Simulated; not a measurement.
Geometry relaxation of Ti3O4 (part 2 of 2)

The same run, continued: Ti3O4 (7 atoms in the cell); DFT PBEsol, scalar-relativistic, plane waves, PAW, no spin polarisation; cutoff 420 eV, 8×8×12 k-mesh, Gaussian smearing of 0.1 eV. The structure derives from a Materials Project entry. It belongs to a series of runs on one base structure; here: volume × 1.03, shape and atoms relaxed.

Geometry of the input (Å; fractional positions):
```
2.9417  -4.0703  0.0000
2.9417  4.0703  0.0000
0.0000  0.0000  2.9984
Ti 0.0000  0.0000  0.5000
Ti 0.5000  -0.0000  0.0000
Ti 0.0000  0.5000  0.0000
O  0.7628  0.7628  0.0000
O  0.2589  0.7411  0.5000
O  0.2372  0.2372  0.0000
O  0.7411  0.2589  0.5000
```

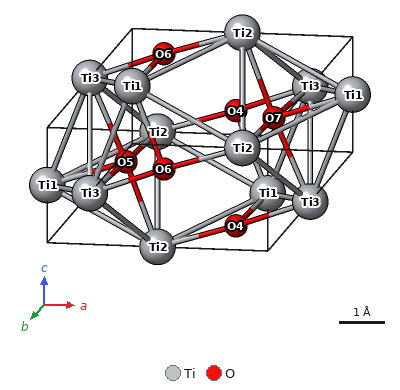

**Figure 1.** The geometry at step 2 of the log (ball-and-stick view of the cell of the calculation, seen at an oblique angle; atoms are numbered from 1 in the order of the input).

Log, continued:
```
SCF iter   1: F=—  HF=-9674.943762 eV  |F-HF|=—  |Δ(HF+E_count)|=         —  Δρ=1.12e-3  dr2=1.30e-3  ethr=2.11e-6  ⟨swp⟩=1.9  Hψ=23546  notcnv=0
preconditioner: auto → LDOS  [metal: Δε(μ)=0.009 eV  Ē_g=9.983 eV  σ=0.100 eV  W_gap=0.05  n_scr=30 (ndim 8)  ℏωp=26.3 eV  f_vac=0.041  D(μ)=3.24/eV (n_scr^D=30)  β→1.0]
SCF iter   2: F=—  HF=-9674.943667 eV  |F-HF|=—  |Δ(HF+E_count)|=   9.53e-5  Δρ=4.96e-4  dr2=1.20e-4  ethr=2.11e-6  ⟨swp⟩=2.0  Hψ=7317  notcnv=0
SCF iter   3: F=—  HF=-9674.943633 eV  |F-HF|=—  |Δ(HF+E_count)|=   3.43e-5  Δρ=1.67e-4  dr2=1.64e-5  ethr=2.00e-7  ⟨swp⟩=2.0  Hψ=8010  notcnv=0
SCF iter   4: F=—  HF=-9674.943630 eV  |F-HF|=—  |Δ(HF+E_count)|=   3.14e-6  Δρ=3.30e-5  dr2=1.07e-6  ethr=2.73e-8  ⟨swp⟩=2.0  Hψ=7575  notcnv=0
SCF iter   5: F=-9674.943629 eV  HF=-9674.943629 eV  |F-HF|=1.11e-8  |Δ(HF+E_count)|=   1.31e-7  Δρ=4.80e-6  dr2=1.62e-8  ethr=7.79e-10  ⟨swp⟩=11.3  Hψ=39168  notcnv=0
the search or the solves at the SCF's close seem to have found levels that the self-consistency loop had missed (the run counts 1). By its estimate they hold under 1e-12 electrons; where the run keeps them, the occupations were computed again with them
SCF 3 converged in 5 iterations: F = -9674.943629 eV  dr2 = 1.62e-8
relax step   3: F+E_penalty+E_count = -9674.94362948 eV  Δ(F+E_penalty+E_count) = -7.832e-4 eV  max|allowed force component| = 1.010e-3 eV/Å  Δτ_max = 0.0058 Å  P = -5.411 GPa  Ω = 71.802 Å³  energy of the carried Pulay correction = -5.203e-17 eV  fix = [volume]  reactions: volume -5.411 GPa  (5 SCF iters, dr2 threshold 4.67e-7 eV, accepted)
Basis set: ecut = 420 eV, 1393 PW (Γ), exchange–correlation on 72×72×40 points (8 copies of the dense FFT grid, shifted against one another)
Initial wavefunctions: pseudopotential atomic-orbital guess (no wavefunctions were taken with the density)
iter 1 solved again at ethr=2.90e-8 eV; its pass at ethr=3.10e-3 eV (dr2=1.74e-5 eV) is discarded
SCF iter   1: F=—  HF=-9674.943664 eV  |F-HF|=—  |Δ(HF+E_count)|=         —  Δρ=1.12e-4  dr2=2.80e-7  ethr=2.90e-8  ⟨swp⟩=4.7  Hψ=39040  notcnv=0
preconditioner: auto → LDOS  [metal: Δε(μ)=0.005 eV  Ē_g=9.981 eV  σ=0.100 eV  W_gap=0.03  n_scr=30 (ndim 8)  ℏωp=26.3 eV  f_vac=0.042  D(μ)=3.24/eV (n_scr^D=30)  β→1.0]
SCF iter   2: F=—  HF=-9674.943680 eV  |F-HF|=—  |Δ(HF+E_count)|=   1.66e-5  Δρ=5.29e-6  dr2=9.17e-9  ethr=4.66e-10  ⟨swp⟩=2.2  Hψ=9036  notcnv=0
SCF iter   3: F=—  HF=-9674.943680 eV  |F-HF|=—  |Δ(HF+E_count)|=  2.07e-10  Δρ=2.49e-6  dr2=3.03e-9  ethr=1.53e-11  ⟨swp⟩=2.0  Hψ=8220  notcnv=0
SCF iter   4: F=-9674.943680 eV  HF=-9674.943680 eV  |F-HF|=3.46e-11  |Δ(HF+E_count)|=  5.86e-10  Δρ=3.89e-7  dr2=5.39e-11  ethr=1.00e-12  ⟨swp⟩=7.3  Hψ=32167  notcnv=0
SCF 4 converged in 4 iterations: F = -9674.943680 eV  dr2 = 5.39e-11
relax step   4: F+E_penalty+E_count = -9674.94368040 eV  Δ(F+E_penalty+E_count) = -5.092e-5 eV  max|allowed force component| = 9.954e-4 eV/Å  Δτ_max = 0.0000 Å  P = -5.412 GPa  Ω = 71.802 Å³  fix = [volume]  reactions: volume -5.412 GPa  stress off target by 3.03e-2 GPa on what of the cell is left free  SCF on the basis re-selected at this cell (its energy is not comparable with the rows above)  (4 SCF iters)
basis re-selected at this cell: Δ(F+E_penalty+E_count) = -5.092e-5 eV, ΔP = -0.001 GPa vs the last step (what re-selecting the basis moved, of the pressure what is left beyond the Pulay correction that the steps carried, after the strain that the cell walked since its last selection, with what the two solves' SCF thresholds leave and, on support functions, any second-order correction that the steps lacked; it is no measure of the basis error at this ecutwfc). The dense FFT grid was sized anew with the basis: this SCF ran on 36×36×20 points, the steps before it on 36×36×24, so part of this shift can come from that change (see relax.cell in the input reference). This SCF's stress stands 3.03e-2 GPa from its target on what of the cell is left free (relax.cell.stress_tol is 1.00e-1 GPa) and its largest allowed force component is 9.95e-4 eV/Å (relax.f_tol is 1.00e-2 eV/Å): within both
SCF converged after 4 iterations
Free energy (F): -9674.943680 eV
Harris-Foulkes:  -9674.943680 eV  (|F-HF|=3.46e-11)
Internal energy: -9674.927492 eV  (E = F + TS)
E sigma→0 (E₀):  -9674.935586 eV
Entropy (-TS):   -0.016188 eV (-2.313 meV/atom)
Fermi energy:    14.102062 eV
--- Per-component energies (eV) ---
  E_band       = -434.857614
  E_kinetic    = 1523.646177
  E_local      = -3791.381334  (includes V_loc(G=0)·N_el)
  E_nonlocal   = 218.029818
  E_hartree    = 1505.530868
  E_xc         = -585.586184
  E_vxc        = -744.173355  (∫ρ·V_xc dr)
  E_paw        = -3675.753595  (= ΣΔE_a)
  E_vpaw       = -652.050834  (= ΣTr[D̂ρ^β])
  E_aug_tail   = 0.010022  (compensation charges beyond the density's cutoff)
  E_ewald      = -4869.982569
  E_core_change = 0.559305  (= ΣΔE_core)
  E_smearing   = -0.016188  (= −TS)
  E_closure    = 0.000000  (closes the sum)
  Σ components = -9674.943680   (vs F -9674.943680, Δ=0.00e0)
--- Forces (eV/Å), atoms counted from 1 ---
  atom   1  Ti     0.00000000     0.00000000     0.00000000
  atom   2  Ti     0.00000000    -0.00000000     0.00000000
  atom   3  Ti     0.00000000    -0.00000000     0.00000000
  atom   4  O     -0.00099538    -0.00000000    -0.00000000
  atom   5  O      0.00000000    -0.00024222     0.00000000
  atom   6  O      0.00099538     0.00000000     0.00000000
  atom   7  O     -0.00000000     0.00024222     0.00000000
  max |Σ_I F_I| component: 1.95e-18 eV/Å
--- Stress (GPa, compression-positive) ---
       -5.395936      -0.000000       0.000000
       -0.000000      -5.397158       0.000000
        0.000000       0.000000      -5.442020
  P = ⅓ Tr σ = -5.4117 GPa (-54.117 kbar)
--- Band table (eV; the first three rows and the last of 147) ---
  k-point 0: bands = ["-43.8423", "-43.7836", "-43.5757", "-20.7017", "-20.5463", "-20.2572", "-20.1242", "-20.0492", "-20.0074", "-19.9236", "-19.8891", "-19.7585", "-7.1794", "-6.2118", "-5.8040", "-5.1788", "5.1899", "5.6278", "6.9004", "7.0165", "7.2744", "7.8636", "8.3444", "8.7215", "8.8350", "9.9056", "9.9860", "10.1914", "11.5810", "13.6869", "14.0816", "14.4917", "14.9305", "15.3738", "15.4796", "15.5426", "15.7099"]
  k-point 1: bands = ["-43.8389", "-43.7814", "-43.5742", "-20.6869", "-20.5326", "-20.2525", "-20.1499", "-20.0460", "-20.0302", "-19.9288", "-19.9227", "-19.7661", "-7.1135", "-6.1716", "-5.8412", "-5.2021", "5.2982", "5.7189", "6.9114", "7.0472", "7.3041", "7.8076", "8.3309", "8.4585", "8.7006", "9.7275", "9.8146", "10.1712", "11.8556", "13.7268", "14.1024", "14.6121", "15.1895", "15.4011", "15.4171", "15.5197", "15.7508"]
  k-point 2: bands = ["-43.8295", "-43.7753", "-43.5702", "-20.6451", "-20.4935", "-20.2396", "-20.2189", "-20.0919", "-20.0371", "-20.0137", "-19.9446", "-19.7882", "-6.9294", "-6.0632", "-5.9421", "-5.2662", "5.6015", "5.9796", "6.9374", "7.1310", "7.3932", "7.6971", "7.7382", "8.3444", "8.4089", "9.1427", "9.5686", "10.0885", "12.4976", "13.8442", "14.1622", "14.8372", "15.1604", "15.3553", "15.6219", "15.8485", "15.8821"]
  k-point 146: bands = ["-43.7891", "-43.7510", "-43.5543", "-20.7314", "-20.5856", "-20.4103", "-20.3023", "-20.2201", "-20.0095", "-19.9989", "-19.9928", "-19.7970", "-6.5726", "-6.0039", "-5.8226", "-5.2136", "5.0825", "5.6814", "6.9273", "7.0032", "7.0340", "7.0626", "8.4721", "8.7126", "9.0583", "9.1502", "9.1947", "9.2168", "11.7958", "12.1341", "15.2574", "15.5009", "15.7046", "15.7275", "16.1050", "16.1311", "16.2037"]
--- Relaxed structure (3 steps of the walk, 3 accepted, 1 SCFs on fresh bases) ---
  F+E_penalty+E_count = -9674.94368040 eV   max|allowed force component| = 9.954e-4 eV/Å   (the final SCF, on the basis selected at the relaxed cell)
  cell:  # Å, volume = 71.8022 Å³
    - [2.9513159336852355, -4.066647892637401, -1.4542824110907515e-19]
    - [2.9513159336852355, 4.066647892637401, -1.4542824110907289e-19]
    - [-1.4823469638815266e-19, 8.336282915039886e-34, 2.9912687561973064]
  atoms:
    - { symbol: Ti, position: [-2.1061052171596408e-20, -2.1061052171596414e-20, 0.49999999999999994] }
    - { symbol: Ti, position: [0.5, -6.1047444835659855e-40, 0.0] }
    - { symbol: Ti, position: [-6.104744483565941e-40, 0.5, 0.0] }
    - { symbol: O, position: [0.7661375648579112, 0.7661375648579112, -3.6534656476563903e-19] }
    - { symbol: O, position: [0.2572804869216676, 0.7427195130783322, 0.49999999999999994] }
    - { symbol: O, position: [0.23386243514208874, 0.23386243514208874, 3.6534656476563894e-19] }
    - { symbol: O, position: [0.7427195130783322, 0.2572804869216676, 0.49999999999999994] }
```

Trajectory as extended XYZ (Å, eV, eV/Å), 4 frames, from step=1 to step=4:
```
7
Lattice="2.9417 -4.0703 0.0000 2.9417 4.0703 0.0000 0.0000 0.0000 2.9984" Properties=species:S:1:pos:R:3:forces:R:3 step=1 energy=-9674.93490 pressure_GPa=-6.73
Ti    0.0000    0.0000    1.4992    0.0000   0.0000   0.0000
Ti    1.4708   -2.0351    0.0000    0.0000   0.0000   0.0000
Ti    1.4708    2.0351    0.0000    0.0000   0.0000   0.0000
O     4.4877    0.0000    0.0000    0.2872   0.0000   0.0000
O     2.9417    1.9629    1.4992    0.0000   0.2023   0.0000
O     1.3956    0.0000    0.0000   -0.2872   0.0000   0.0000
O     2.9417   -1.9629    1.4992    0.0000  -0.2023   0.0000
7
Lattice="2.9488 -4.0669 0.0000 2.9488 4.0669 0.0000 0.0000 0.0000 2.9936" Properties=species:S:1:pos:R:3:forces:R:3 step=2 energy=-9674.94285 pressure_GPa=-5.81
Ti    0.0000    0.0000    1.4968    0.0000   0.0000   0.0000
Ti    1.4744   -2.0335    0.0000    0.0000   0.0000   0.0000
Ti    1.4744    2.0335    0.0000    0.0000   0.0000   0.0000
O     4.5126    0.0000    0.0000    0.0865   0.0000   0.0000
O     2.9488    1.9700    1.4968    0.0000   0.0623   0.0000
O     1.3850    0.0000    0.0000   -0.0865   0.0000   0.0000
O     2.9488   -1.9700    1.4968    0.0000  -0.0623   0.0000
7
Lattice="2.9513 -4.0666 0.0000 2.9513 4.0666 0.0000 0.0000 0.0000 2.9913" Properties=species:S:1:pos:R:3:forces:R:3 step=3 energy=-9674.94363 pressure_GPa=-5.41
Ti    0.0000    0.0000    1.4956    0.0000   0.0000   0.0000
Ti    1.4757   -2.0333    0.0000    0.0000   0.0000   0.0000
Ti    1.4757    2.0333    0.0000    0.0000   0.0000   0.0000
O     4.5222    0.0000    0.0000   -0.0010   0.0000   0.0000
O     2.9513    1.9741    1.4956    0.0000  -0.0002   0.0000
O     1.3804    0.0000    0.0000    0.0010   0.0000   0.0000
O     2.9513   -1.9741    1.4956    0.0000   0.0002   0.0000
7
Lattice="2.9513 -4.0666 0.0000 2.9513 4.0666 0.0000 0.0000 0.0000 2.9913" Properties=species:S:1:pos:R:3:forces:R:3 step=4 energy=-9674.94368 pressure_GPa=-5.41
Ti    0.0000    0.0000    1.4956    0.0000   0.0000   0.0000
Ti    1.4757   -2.0333    0.0000    0.0000   0.0000   0.0000
Ti    1.4757    2.0333    0.0000    0.0000   0.0000   0.0000
O     4.5222    0.0000    0.0000   -0.0010   0.0000   0.0000
O     2.9513    1.9741    1.4956    0.0000  -0.0002   0.0000
O     1.3804    0.0000    0.0000    0.0010   0.0000   0.0000
O     2.9513   -1.9741    1.4956    0.0000   0.0002   0.0000
```

Results in brief:

```tsv
quantity	value
outcome	converged
space group (tolerance 0.01 Å)	Cmmm (65)
electrons treated	60
free energy	−9674.9437 eV
Fermi energy	14.102 eV
gap on the k-point mesh	none (metallic)
pressure	−5.41 GPa
final volume	71.80 Å³
largest force (length of the vector) at the end	0.001 eV/Å
final cell	a = 5.025 Å, b = 5.025 Å, c = 2.991 Å, α = 90.00°, β = 90.00°, γ = 108.06°
hardware	2 threads of Intel Xeon (Granite Rapids), 192 GiB of memory available, shared host
wall time	24 s (CPU time 47 s)
peak memory	0.63 GiB
```

Remarks:

The cell is under a tension of 5.4 GPa at this level, so it is not at its volume of zero pressure.
